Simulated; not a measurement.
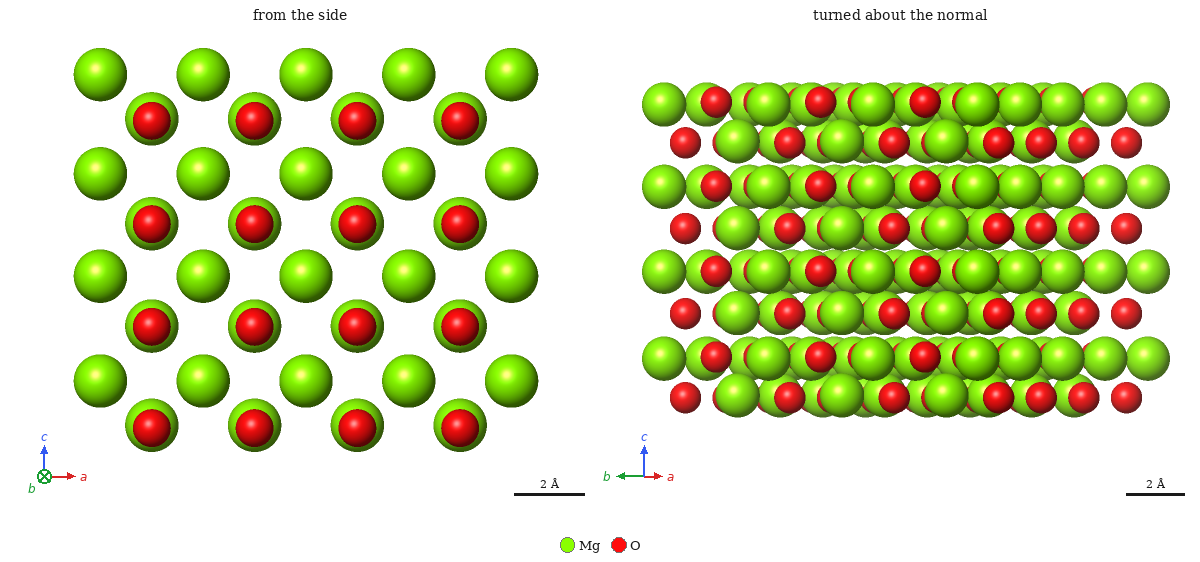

A spheres-only picture of a periodic slab, seen from the side and turned about the normal. The surface normal points up in side views; the vacuum is left out. 4×3 cells are drawn in the plane, with atoms at the edges repeated.

The cell holds 8 Mg, 8 O. The slab was cut from bulk MgO (Fm-3m).

**Which elements lie outermost on each side?**

The top face ends in Mg and O, the bottom face in Mg and O. The two faces are alike.

**What height do the atoms span?**

About 10 Å from the lowest to the highest atom.

**Write the layer sequence, upper face first.**

Eight planes: MgO / MgO / MgO / MgO / MgO / MgO / MgO / MgO.

**Along which plane was the crystal cut?**

(1 1 0).

All computed values are from DFT r2SCAN, scalar-relativistic, plane waves, PAW. Settings: plane-wave cutoff 500 eV, a 9×6×1 mesh of k-points, Gaussian smearing of 0.05 eV, no spin polarisation.

**How far below the vacuum level of the top face are the band edges?**

The valence edge lies 4.83 eV below it (ionisation potential) and the conduction edge 2.10 eV (electron affinity). These are Kohn-Sham band edges, only estimates of the true removal and addition energies, and on cut faces they can belong to dangling-bond states in place of the bulk bands.

The cell started as a structure based on an entry of the Crystallography Open Database, from which, or from its relaxed cell, a slab was cut. The atoms were relaxed in a fixed cell with the program, DFT r2SCAN, scalar-relativistic, plane waves, PAW.

Run time: the r2SCAN relaxation behind this (16 atoms in its input) took 4.8 min (wall time) on 2 threads of Arm Neoverse V2, with a peak memory of 1.5 GiB. Launch command: `dft run input.yaml --threads 2 --pin off --max-ram 5120MiB --backend cpu --events-out ev --progress --plain --runs-dir out`. The host was shared with other jobs. The program was a development build.
